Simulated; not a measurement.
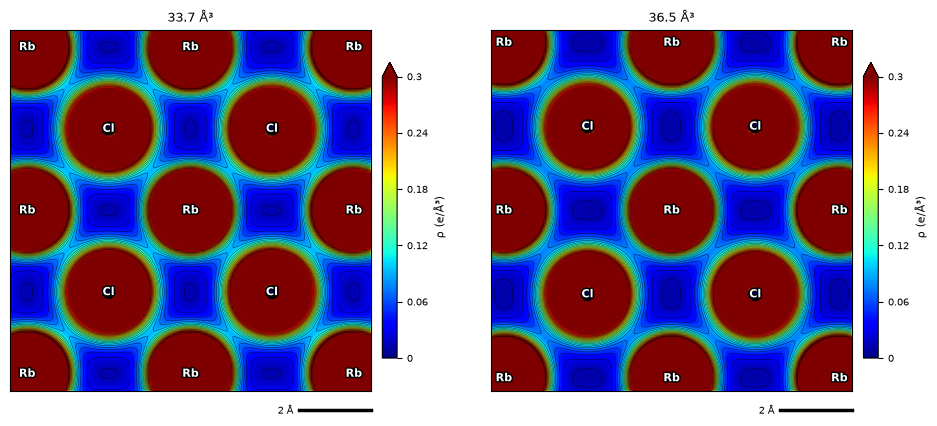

RbCl. The valence electron density of cells scaled evenly to different volumes (given per atom above each panel), on the (101) plane of each (indices in the axes of the cell below), at one length scale and on one colour scale.

Theory: Kohn-Sham DFT of a periodic cell, HSE06, built-in PAW.

In a PAW calculation such maps are meaningful between the atoms, not at the nuclei.

The largest cell:

```
Rb Cl
1.0
     0.00000    3.31708    3.31708
     3.31708    0.00000    3.31708
     3.31708    3.31708    0.00000
Rb Cl
1 1
Direct
  0.00000 0.00000 0.00000
  0.50000 0.50000 0.50000
```

| volume (Å³/atom) | Rb–Cl contact in the plane (Å) | ρ at its midpoint (e/Å³) | pressure (GPa) | gap on the mesh (eV) | 
| --- | --- | --- | --- | --- |
| 33.69 | 3.230 | 0.092 | 1.7 | 6.50 | 
| 35.09 | 3.274 | ? | ? | ? | 
| 36.50 | 3.317 | 0.078 | 0.2 | 6.22 | 

### Estimate the missing row, and compare with the calculation.

Over the known rows ln ρ falls by 1.90 per Å of Rb–Cl distance (the line through the two), which gives 0.085 e/Å³ at 3.274 Å; the calculation gives 0.085 e/Å³. For the pressure, a straight line in volume between the neighbouring rows gives 1.0 GPa; the calculation gives 0.9. For the gap on the mesh, a straight line in volume between the neighbouring rows gives 6.36 eV; the calculation gives 6.35.

Cost: 3 timed runs behind this (HSE06 single point; inputs of 2 atoms) took 6.3 to 6.7 s of wall time each, on one NVIDIA H100 GPU, with 2 threads of AMD EPYC 7R13 (Zen 3). The hosts were shared, and the program was a development build.
